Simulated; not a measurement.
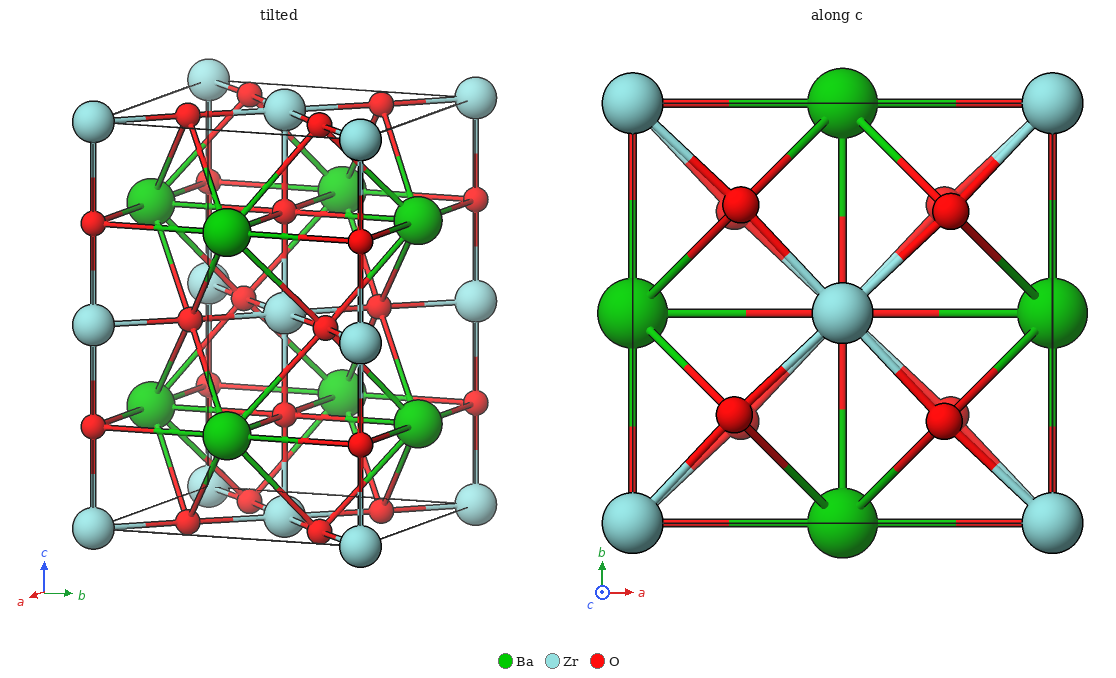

Crystal structure, ball-and-stick style, seen slightly off an axis and along the c axis. The edges of the conventional unit cell are marked.

BaZrO₃, space group I4/mcm (No. 140), a = 5.945 Å, b = 5.945 Å, c = 8.413 Å, α = 90.00°, β = 90.00°, γ = 90.00°. The structure was taken from a structure listed in the Materials Project. Earlier steps of the study may have refined or changed the cell and positions. It went into a calculation with the program.

This one geometry was computed with an electronic-structure code (DFT, plane waves, PAW) at five levels of theory: r2SCAN, PBE0, PBE with spin-orbit coupling, PBE and HSE06. It was relaxed beforehand with r2SCAN.

Question: Which level gives the highest pressure at this volume, and what does that say about its equilibrium volume?

Answer: Highest: PBE with spin-orbit coupling (2.4 GPa) and PBE (2.4 GPa), which points to the largest equilibrium volume. Lowest, with the smallest volume: PBE0 (-1.5 GPa) and HSE06 (-1.5 GPa). Levels within 0.5 GPa of each other can't be told apart.

Question: How does the band gap change with the level of theory?

Answer: PBE with spin-orbit coupling: a gap of 3.20 eV, direct; PBE: a gap of 3.23 eV, direct; r2SCAN: a gap of 3.74 eV, direct; HSE06: a gap of 4.70 eV, direct; PBE0: a gap of 5.45 eV, direct.

Question: Collect the results in a table.

Answer:
| level | cutoff (eV) | k-mesh of the run's cell | gap (eV) | pressure (GPa) |
| --- | --- | --- | --- | --- |
| r2SCAN | 500 | 6×6×6 | 3.74 | 0.0 |
| PBE0 | 420 | 4×4×4 | 5.45 | -1.5 |
| PBE with spin-orbit coupling | 420 | 6×6×6 | 3.20 | 2.4 |
| PBE | 420 | 6×6×6 | 3.23 | 2.4 |
| HSE06 | 420 | 4×4×4 | 4.70 | -1.5 |

Gaps are taken on the k-mesh, the band path or extra points of each run.

Timing: 5 timed runs behind this (inputs of 10 atoms) needed 18 s to 8.9 min of wall time each (median 68 s), on 4 threads of Intel Xeon at 2.5 GHz (Skylake/Cascade Lake). Of these: PBE band structure, 18 s; r2SCAN single point, 21 s; PBE0 single point, 7.3 min; HSE06 single point, 8.9 min. Launch command: `dft run input.yaml --threads 4 --pin off --max-ram 6451MiB --backend cpu --events-out ev --progress --plain --runs-dir out`. This isn't a like-for-like benchmark. The hosts were shared with other jobs. The program was a development build.
